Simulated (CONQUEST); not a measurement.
# Na (Im-3m) in CONQUEST: reference runs

Reference runs on Na: the cell as given.

Everything below comes from runs of CONQUEST 1.3. Logs are shortened: lines on timing, memory, paths and dates and some standing lists are left out, and cuts for length are marked.

**1. Starting point**

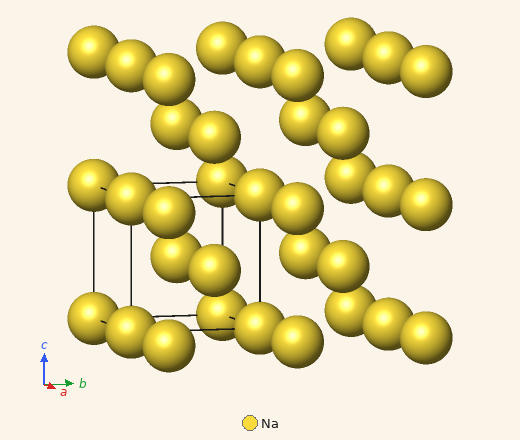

The structure, seen slightly off an axis (sodium yellow).

**2. Single point, PBE**

The input, Conquest_input:

```
IO.Title Na
IO.Coordinates coords.dat
IO.FractionalAtomicCoords T
IO.Iprint 2
IO.Iprint_init 1
General.NumberOfSpecies 1
General.PseudopotentialType hamann
AtomMove.TypeOfRun static
AtomMove.FullStress T
Grid.GridCutoff 120
DM.SolutionMethod diagon
Diag.MPMesh T
Diag.GammaCentred T
Diag.MPMeshX 6
Diag.MPMeshY 6
Diag.MPMeshZ 6
Diag.kT 0.00183747
minE.SCTolerance 1e-6
SC.MaxIters 100
IO.AtomChargeOutput T
IO.DumpChargeDensity T
IO.DumpTotPot T
%block ChemicalSpeciesLabel
1 22.990 Na
%endblock
```

The input, coords.dat:

```
    8.0918072656     0.0000000000     0.0000000000
    0.0000000000     8.0918072656     0.0000000000
    0.0000000000     0.0000000000     8.0918072656
2
  0.0000000000   0.0000000000   0.0000000000 1 T T T
  0.5000000000   0.5000000000   0.5000000000 1 T T T
```

Potentials or basis: PseudoDojo NC PBE, DZP, grid cutoff 120 Ha.

Launch:

```sh
Conquest
```

The log of the run:

```text
Simulation cell dimensions:     8.0918 a0 x     8.0918 a0 x     8.0918 a0

      Atomic coordinates (a0)
         Atom         X         Y         Z  Species
            1    0.0000    0.0000    0.0000        1
            2    4.0459    4.0459    4.0459        1

         Monkhorst-Pack mesh:   6 x   6 x   6 gamma-centred
        This calculation includes non-local pseudopotentials,
         with a maximum core radius of     10.45701571

    Job title: Na
    Job to be run: static calculation

[... 5 lines left out ...]
      Using Fermi-Dirac smearing

    Integration grid size:     40 x   40 x   40

    Integration grid spacing:  0.202 a0 x 0.202 a0 x 0.202 a0

    Number of species:  1
    --------------------------------------------------------
    |   #  mass (au)  Charge (e)  SF Rad (a0)  NSF  Label  |
    --------------------------------------------------------
    |   1     22.990       9.000       10.722    9  Na     |
    --------------------------------------------------------
          SCF tolerance:                 0.00000100
          SCF iterations:               100

    The functional used will be GGA PBE96

           radial cut-off to be used is taken to be max PAO cut-off radius for this species:   10.457016

           greatest ang. mom. for making density from PAOs:  1
    Minimum blocs/proc is     1000. Maximum blocs/proc is     1000
    set_atom_dens: In set_atomic_density, electrons :      18.000000000000
 matrix_size & matrix_size_padH =           18          18

    Screened ion int: energy:     -74.479050048569 Ha

    new_SC_potl: Starting.  Tolerance:  0.10000E-05

    PulayMixSC: Starting Pulay mixing, A_up =  0.500 A_dn =  0.500
    PulayMixSC: Spin non-polarised calculation.
          Harris-Foulkes Energy            :       -91.409922167554598 Ha
          GroundState Energy (E-(1/2)TS)   :       -91.410193423706730 Ha
          Free Energy (E-TS)               :       -91.410464679858862 Ha
          DFT Total Energy                 :       -91.406270464522549 Ha
          Total number of electrons        :        18.000000000000451
    PulayMixSC: Pulay iteration     1 residual:              0.19922E-02
          Harris-Foulkes Energy            :       -91.407417468351937 Ha
          GroundState Energy (E-(1/2)TS)   :       -91.407688679664872 Ha
          Free Energy (E-TS)               :       -91.407959890977821 Ha
          DFT Total Energy                 :       -91.406900280184274 Ha
          Total number of electrons        :        18.000034542885533
    PulayMixSC: Pulay iteration     2 residual:              0.72371E-03
          Harris-Foulkes Energy            :       -91.407002440450725 Ha
          GroundState Energy (E-(1/2)TS)   :       -91.407273625644649 Ha
          Free Energy (E-TS)               :       -91.407544810838559 Ha
          DFT Total Energy                 :       -91.407002595403071 Ha
          Total number of electrons        :        18.000059648554359
    PulayMixSC: Pulay iteration     3 residual:              0.44468E-04
          Harris-Foulkes Energy            :       -91.407002643932017 Ha
          GroundState Energy (E-(1/2)TS)   :       -91.407273827549773 Ha
          Free Energy (E-TS)               :       -91.407545011167542 Ha
          DFT Total Energy                 :       -91.407002617652523 Ha
          Total number of electrons        :        18.000069249275775
    PulayMixSC: Pulay iteration     4 residual:              0.60781E-05
          Harris-Foulkes Energy            :       -91.407002641787258 Ha
          GroundState Energy (E-(1/2)TS)   :       -91.407273825625879 Ha
          Free Energy (E-TS)               :       -91.407545009464499 Ha
          DFT Total Energy                 :       -91.407002640562254 Ha
          Total number of electrons        :        18.000068921761287
    PulayMixSC: Pulay iteration     5 residual:              0.12089E-05
          Harris-Foulkes Energy            :       -91.407002553400673 Ha
          GroundState Energy (E-(1/2)TS)   :       -91.407273736897949 Ha
          Free Energy (E-TS)               :       -91.407544920395225 Ha
          DFT Total Energy                 :       -91.407002553404155 Ha
          Total number of electrons        :        18.000068507801643
    PulayMixSC: Pulay iteration     6 residual:              0.19817E-07
    PulayMixSC: Reached SCF tolerance of  0.19817E-07 after      6 iterations
      | Number of electrons      =        18.000069
      |* band energy as 2Tr[K.H] =       -21.680946354593662 Ha
      |  screened ion-ion energy =       -74.479050048569150 Ha
      |  Ha correction           =         0.686791135043865 Ha
      |  XC correction           =         4.066202661677447 Ha
      | GS Energy as E-(1/2)TS   =       -91.407273736897949 Ha
      | Free Energy as E-TS      =       -91.407544920395225 Ha
      |* Harris-Foulkes energy   =       -91.407002553400673 Ha
      |* DFT total energy        =       -91.407002553404155 Ha
      |  estimated accuracy      =         0.000000000003482 Ha

    force: Forces on atoms (Ha/a0)
    force:  Atom   X              Y              Z
    force:     1   0.0000000000  -0.0000000000  -0.0000000000
    force:     2   0.0000000000   0.0000000000   0.0000000000

    force: Maximum force :        0.00000000(Ha/a0) on atom         2 in z direction
    force: Force Residual:        0.00000000 Ha/a0
    force: Total stress:          1.04742362     0.00000000     0.00000000 GPa
                            -0.00000000     1.04742362     0.00000000
                             0.00000000     0.00000000     1.04742362
    force: Average pressure:     -1.04742362 GPa

    force: Finished force
    get_E_and_F: Change in energy during last step of electronic optimisation:  0.88387E-07

    BIBLIOGRAPHY: Please consider citing the following references in the conquest.bib file

    CONQUEST:         Bowler2002pt, Miyazaki2004, Nakata2020
    Basis:            Bowler2019
    DM:               Bowler:2006xr
    Pseudopotentials: Hamann2013, Bowler2019
    XC functional:    Perdew1996
```

It took 16 s on 1 thread of Intel Xeon 6975P-C (Granite Rapids), shared host; peak memory 0.43 GiB.

Results:

| Quantity | Value |
| --- | --- |
| Free energy | -2487.3260 eV |
| Pressure | -1.0 GPa |
| Band gap on the k mesh | none (metal or under the smearing width) |

Levels at points of the mesh, in eV from the Fermi level:
| k point | band 6 | band 7 | band 8 | band 9 | band 10 | band 11 | band 12 | band 13 |
| --- | --- | --- | --- | --- | --- | --- | --- | --- |
| (0.00, 0.00, 0.00) | -25.30 | -25.30 | -25.30 | -3.19 | 4.79 | 4.79 | 4.79 | 7.42 |
| (0.00, 0.00, 0.50) | -25.31 | -25.31 | -25.31 | -1.09 | -1.09 | 7.76 | 7.76 | 7.76 |
| (0.00, 0.50, 0.00) | -25.31 | -25.31 | -25.31 | -1.09 | -1.09 | 7.76 | 7.76 | 7.76 |
| (0.00, 0.50, 0.50) | -25.31 | -25.30 | -25.30 | 0.75 | 0.75 | 1.22 | 1.22 | 9.14 |
| (0.50, 0.00, 0.00) | -25.31 | -25.31 | -25.31 | -1.09 | -1.09 | 7.76 | 7.76 | 7.76 |
| (0.50, 0.00, 0.50) | -25.31 | -25.30 | -25.30 | 0.75 | 0.75 | 1.22 | 1.22 | 9.14 |
| (0.50, 0.50, 0.00) | -25.31 | -25.30 | -25.30 | 0.75 | 0.75 | 1.22 | 1.22 | 9.14 |
| (0.50, 0.50, 0.50) | -25.32 | -25.32 | -25.32 | 2.80 | 2.80 | 2.80 | 2.80 | 2.80 |

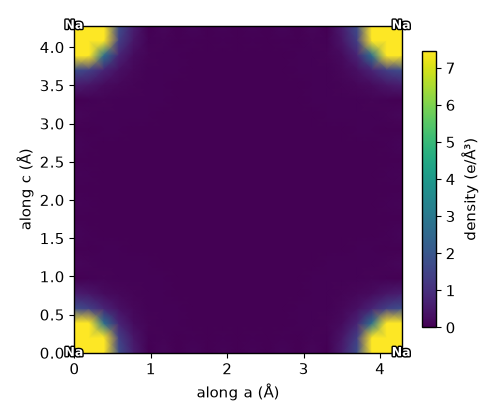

Electron density as the program wrote it (valence pseudo-density) in the ac plane at y = 0.000 (fractional), which holds Na.

Caveat: the box holds several primitive cells, so bands are folded and the points are those of the box's own zone; the basis of atomic orbitals isn't converged, which shifts pressures, moduli and gaps.
